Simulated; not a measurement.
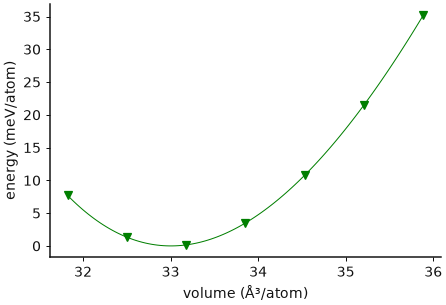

The figure shows the energy against volume for BiTe, space group Fm-3m (No. 225).

Structure:
```
CELL_PARAMETERS angstrom
0.00000 3.23500 3.23500
3.23500 0.00000 3.23500
3.23500 3.23500 0.00000
ATOMIC_POSITIONS crystal
Bi 0.00000 0.00000 0.00000
Te 0.50000 0.50000 0.50000
```

How it was computed, with an electronic-structure code: plane-wave DFT, no spin polarisation; energies at scaled volumes of the given cell, shape and fractions fixed, counted from the fit's minimum, third-order Birch-Murnaghan fit. Level: HSE06.

```csv
setting,value
k mesh,4×4×4
occupations,Fermi–Dirac
smearing width,0.05 eV
potentials,built-in PAW
wave cutoff,420 eV
density cutoff,1680 eV
```

This calculation gives: equilibrium volume 33.00 Å³/atom and bulk modulus 54.0 GPa.

Now Bi is replaced by Mg on all its sites, which gives MgTe in the same structure. The second calculation uses k mesh 6×6×6. Predict the effect.

The equilibrium volume falls from 33.00 to 26.08 Å³/atom (−21 %) and the bulk modulus falls from 54.0 to 50.6 GPa (−6.3 %).

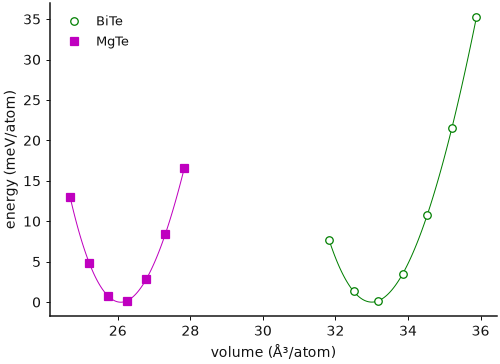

The two results together.

For BiTe, limits of the calculation: coarse k mesh; spin-orbit coupling left out, heavy elements.

V0 and the bulk modulus come from third-order Birch–Murnaghan fits.

Timing: of two timed runs behind this (HSE06 equation of state; inputs of 2 atoms), the shorter took 1.9 min of wall time and the longer 2.1 min, on 2 threads of AMD EPYC 7R13 (Zen 3). The hosts were shared with other jobs. The program was a development build.
